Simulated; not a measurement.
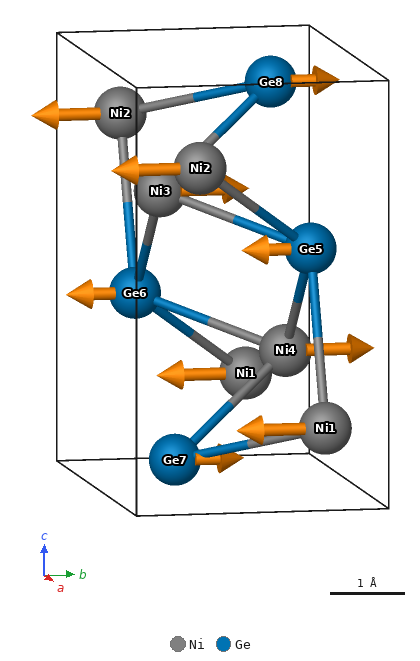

One vibrational mode of crystalline NiGe at the zone centre. The orange arrows are the displacements of the atoms (eigenvector over the root of the mass), of arbitrary overall length and sign. A ball-and-stick model of the cell of the calculation, seen slightly off an axis.

The calculation used an electronic-structure code, DFT PBE, scalar-relativistic, plane waves, PAW. (plane-wave cutoff 420 eV; k-point mesh 8 × 12 × 8; occupations fermi dirac; smearing width 0.15 eV; no spin polarisation)

The frequencies depend somewhat on the k-mesh and the smearing.

### What mode is this, and where does it lie in the spectrum?

This is the A_u mode at 4.45 THz, optical level 5 of 19, counted from below (close levels taken together), silent by symmetry (neither infrared- nor Raman-active). All motion is along b; atoms of one kind move against one another, with no net shift of any sublattice; the kinetic energy is shared as Ni 61 %, Ge 39 %.

Time and hardware: the PBE phonon run behind this took 15 min (wall time) on 4 threads of Intel Xeon Platinum 8259CL (Skylake/Cascade Lake), with a peak memory of 5 GiB. The host was shared with other jobs. The program was a development build.
